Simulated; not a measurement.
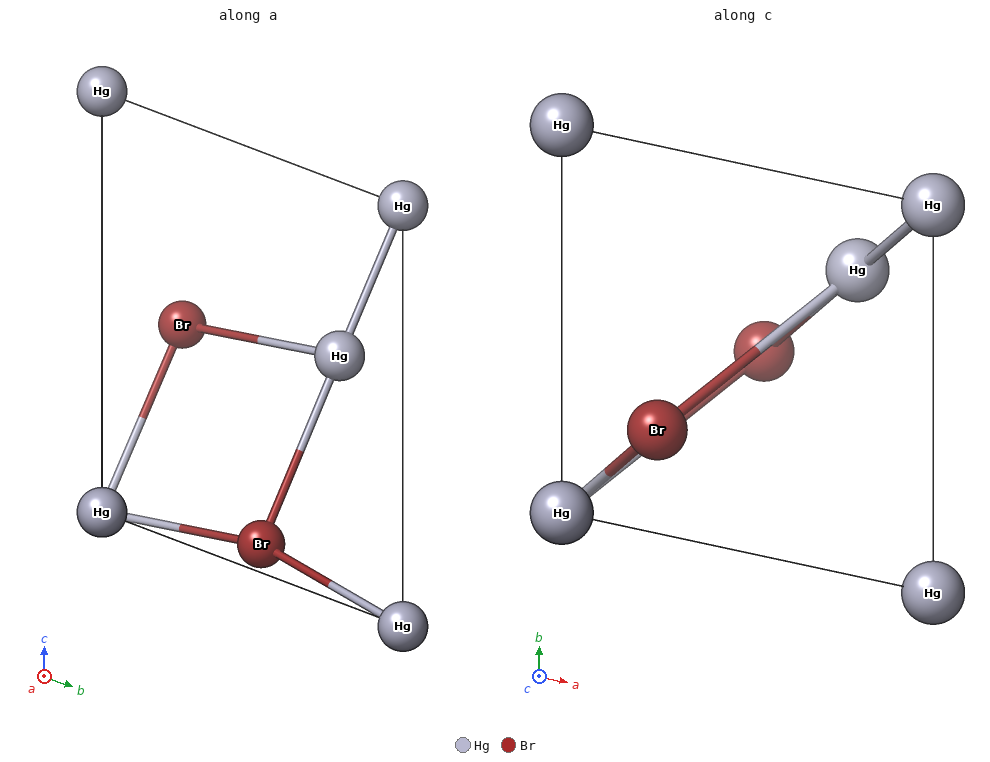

Ball-and-stick drawing of the structure, looking along the a axis and along the c axis. The box is the unit cell; atoms on or close to its faces, edges and corners are drawn wherever they repeat.

HgBr, a = 4.70 Å, b = 4.70 Å, c = 6.56 Å, α = 107.58°, β = 110.94°, γ = 94.56°.

The calculation used DFT PBE, scalar-relativistic, plane waves, PAW, with wavefunction cutoff 420 eV, k-points about 0.25 Å⁻¹ apart, Gaussian smearing of 0.02 eV, no spin polarisation.

### Classify it as metallic or gapped, with the value.

A semiconductor at this level, with a gap of 1.00 eV on the k-mesh (the true edges may lie between mesh points, so the gap can be somewhat smaller).

### What is the pressure at this volume?

The computed pressure is 2.2 GPa (compressed: it would expand). The stress isn't hydrostatic: its largest component is 6.8 GPa in size.

Its origin is a structure as deposited in the Crystallography Open Database. The cell was then strained or its atoms displaced on purpose. The program was used for an electronic-structure calculation on it.

At this level of theory the cell isn't at rest (force components up to 4.5 eV/Å), so its distances can differ from those at equilibrium, the more so the softer the solid.

Timing: the PBE single point behind this (4 atoms in its input) took 46 s of wall time on one thread (processor not recorded). Command: `dft run input.yaml --threads 1 --pin off --max-ram 1331MiB --backend cpu --events-out ev --progress --plain --runs-dir out`. The program was a development build.
